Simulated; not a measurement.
## ZrGe$_{2}$: an electron-density study

Space group Cmcm; the calculation finds a residual pressure of about 5 GPa at this fixed cell.

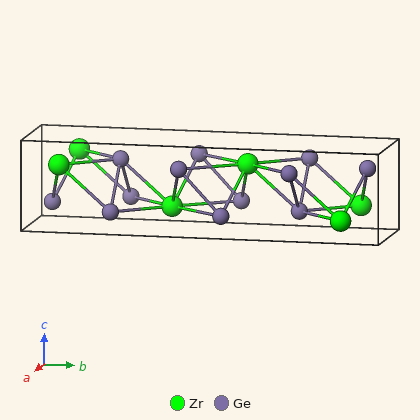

The conventional cell.

```
CELL_PARAMETERS angstrom
3.78930 0.00000 0.00000
0.00000 14.97500 0.00000
0.00000 0.00000 3.76060
ATOMIC_POSITIONS crystal
Zr 0.00000 0.10600 0.75000
Zr 0.50000 0.60600 0.75000
Zr 0.00000 0.89400 0.25000
Zr 0.50000 0.39400 0.25000
Ge 0.00000 0.75000 0.75000
Ge 0.50000 0.25000 0.75000
Ge 0.00000 0.25000 0.25000
Ge 0.50000 0.75000 0.25000
Ge 0.00000 0.44100 0.75000
Ge 0.50000 0.94100 0.75000
Ge 0.00000 0.55900 0.25000
Ge 0.50000 0.05900 0.25000
```

All numbers below come from DFT PBE, scalar-relativistic, plane waves, PAW.

Core electrons are frozen (PAW), so the maps are meaningful between the atoms, not at the nuclei.

### 1. Bonding charge

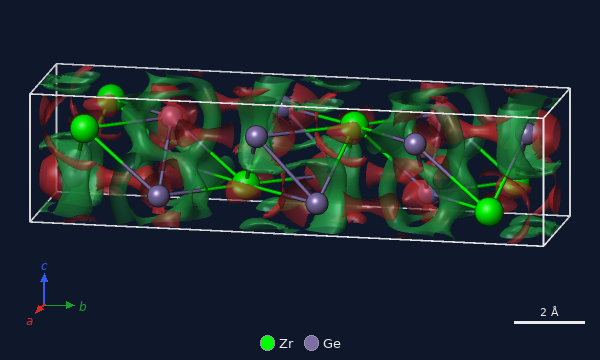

*Deformation density (self-consistent density less superposed neutral spherical atoms): green surfaces at +0.03 and red ones at −0.03 e/Å³, in the conventional cell seen slightly off an axis (the regions close to the nuclei are left out). Cores are masked to 1.0 Å (Zr) and 0.8 Å (Ge).*

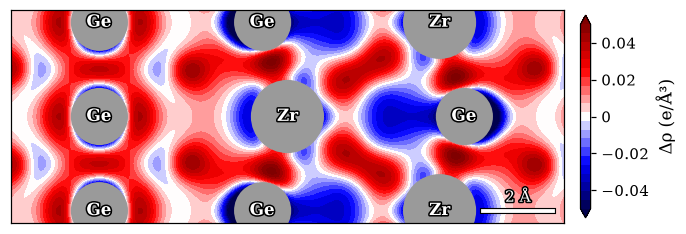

Second picture: a map on the (101) plane of the conventional cell, with grey discs over the atomic cores.

Question: Describe the bonding charge.

Answer: Ge–Ge (2.58 Å): Δρ is +0.03 e/Å³ at the midpoint. Ge–Zr (2.76 Å): Δρ is +0.04 e/Å³ at the midpoint. Over the whole cell, outside the masked cores, the largest gain, 0.05 e/Å³, lies 1.1 Å from a germanium nucleus and 1.6 Å from a zirconium one, and the largest loss lies at the edge of the masked core of Ge. The rearranged charge, half the integral of |Δρ|, is about 0.18 e an atom. Bader charges: Zr +1.32 and Ge −0.81 to −0.51 e. Among metals such charges hang on how the charge between the atoms is shared out.

### 2. States by energy

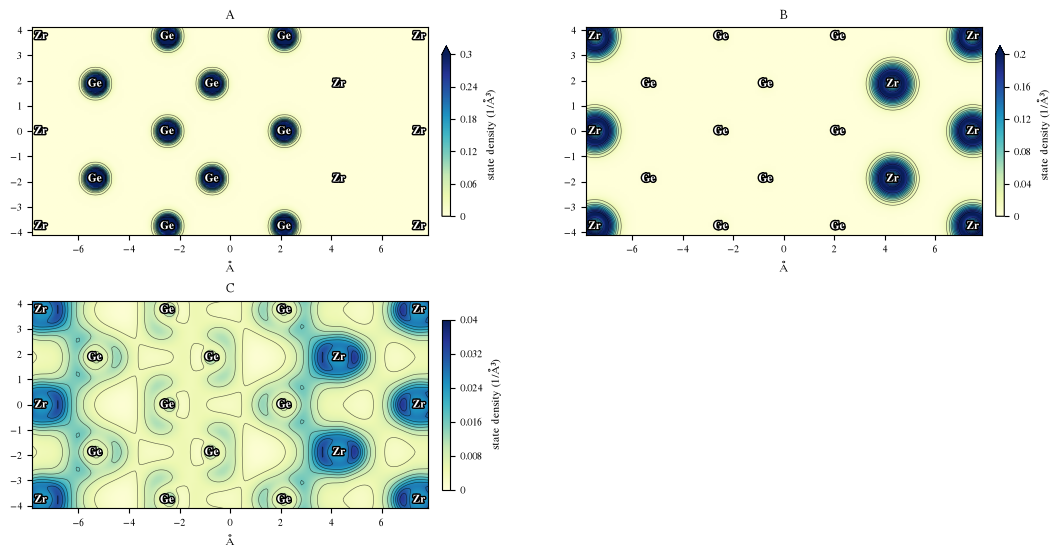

ZrGe$_{2}$: densities of the states in three energy windows, on the (100) plane of the conventional cell.

Question: Match the panels to the energy ranges (zero at the Fermi level): −27.37 to −27.09 eV, −24.91 to −24.44 eV and −1.2 to 0.0 eV.

Answer: Panel A: −24.91 to −24.44 eV, a separate group of bands (semicore or deep states), mainly Ge 3d (over 95 %).
Panel B: −27.37 to −27.09 eV, a separate group of bands (semicore or deep states), mainly Zr 4p (over 95 %).
Panel C: −1.2 to 0.0 eV, the filled states just under the Fermi level, mainly Zr 4d (55 %) and Ge 4p (35 %).
The characters are Löwdin shares on a minimal set of atomic orbitals.

### 3. Change of volume

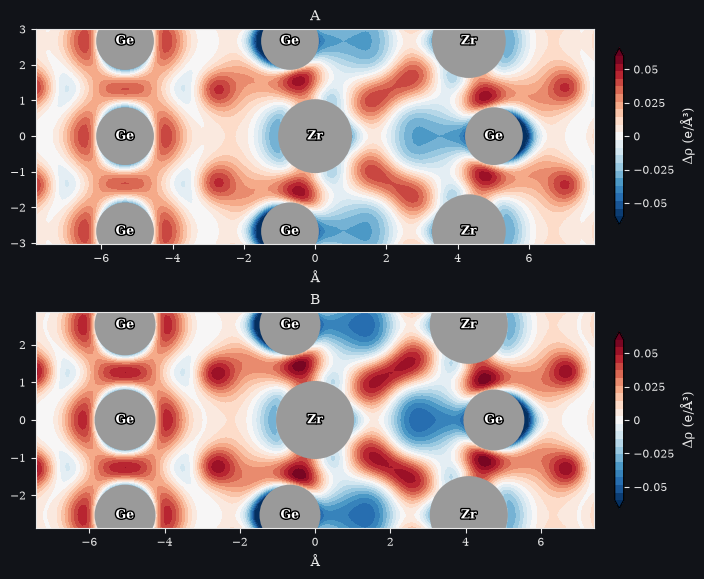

ZrGe$_{2}$: deformation density on the (101) plane of the conventional cell at two volumes, with the same fractional coordinates and one colour scale. Grey discs cover the cores.

Question: Which panel is the larger cell, by how much, and what changes?

Answer: A is the larger cell: B has 85 % of the volume of A. From A to B, Ge–Ge goes from 2.58 to 2.44 Å, and Δρ at its midpoint from +0.03 to +0.04 e/Å³. From A to B, Ge–Zr goes from 2.76 to 2.61 Å, and Δρ at its midpoint from +0.04 to +0.05 e/Å³. The pressure is 5 GPa in A and 34 GPa in B. The rearranged charge is 0.18 e an atom in A and 0.18 e in B. The scaled cell isn't relaxed: forces reach 0.6 eV/Å.

### 4. Another level of theory

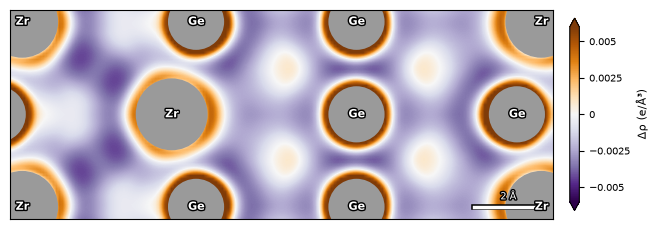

ZrGe$_{2}$: difference of two self-consistent densities at the same geometry, ρ(LDA) − ρ(PBE), on the (101) plane of the conventional cell. Grey discs cover the cores, where the PAW densities can't be compared. Cores are masked to 1.0 Å (Zr) and 0.8 Å (Ge).

Both runs: unnamed code, scalar-relativistic, plane waves and PAW, same cutoff, k-points and PAW files (made with PBE).

Question: How does the change of level move the electrons?

Answer: Against PBE, and outside the masked cores, the largest gain lies at the edge of the masked core of Ge, and the largest loss, 0.004 e/Å³, lies 1.4 Å from a germanium nucleus and 1.9 Å from a zirconium one. Bader charges are Zr +1.32 and Ge −0.81 to −0.51 e with PBE and Zr +1.26 and Ge −0.77 to −0.48 e with LDA. Among metals such charges hang on how the charge between the atoms is shared out. At this volume the pressure is 5 GPa with PBE and −3 GPa with LDA.

### 5. Putting it together

LDA binds more tightly than PBE and wants a smaller cell, which shows in its lower pressure at this volume. The two pressures give a mean stiffness −ΔP/Δln V of about 182 GPa over this range, with the atoms held at their fractional positions.

Run times: 85 s (base cell), 49 s (state densities), 87 s (scaled cell) and 83 s (LDA), on 2 threads of Intel(R) Xeon(R) Platinum 8259CL CPU @ 2.50GHz (Skylake/Cascade Lake), with other jobs on the host.
